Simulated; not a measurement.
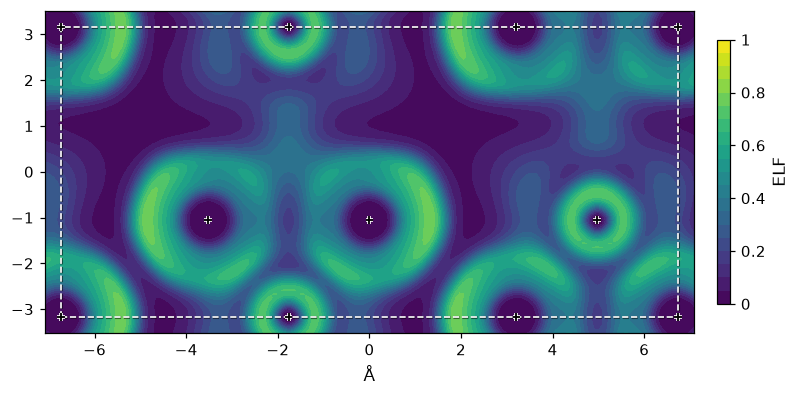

The ELF on a plane through atoms (crosses mark nuclei in the plane).

Level of theory: DFT PBE+D3(BJ), scalar-relativistic, plane waves, PAW.

Candidates:
A. In2Se3, a = 4.05 Å, b = 4.05 Å, c = 28.83 Å, α = 90.00°, β = 90.00°, γ = 120.00°. Space group R3m.
B. C3OF2, a = 6.86 Å, b = 5.46 Å, c = 8.94 Å, α = 90.00°, β = 107.84°, γ = 90.00°. Space group P2₁/c; changed on purpose from its base cell (volume × 1.03, shape and atoms relaxed).
C. Te2W, a = 3.66 Å, b = 3.66 Å, c = 13.48 Å, α = 90.00°, β = 90.00°, γ = 120.00°. Space group P6₃/mmc; a structure from a database of computed crystals, not necessarily the ambient phase; changed on purpose from its base cell (biaxial strain in the a-b plane, c and atoms relaxed: +4.5 %); computed pressure about −4 GPa in this cell.

### Which system is this?

Candidate C: Te2W on the (110) plane of the conventional cell, which holds Te and W. Te–W (2.75 Å): the ELF peaks at about 0.65 in the valence shell of Te, 1.2 Å from its nucleus, and is about 0.60 at the midpoint.

Timing: 3 timed runs behind this (inputs of 5 to 24 atoms) took 59 s to 7.1 min of wall time each, on 1 to 4 threads of Intel Xeon Platinum 8375C (Ice Lake). The hosts were shared, so the times are rough. The program was a development build.
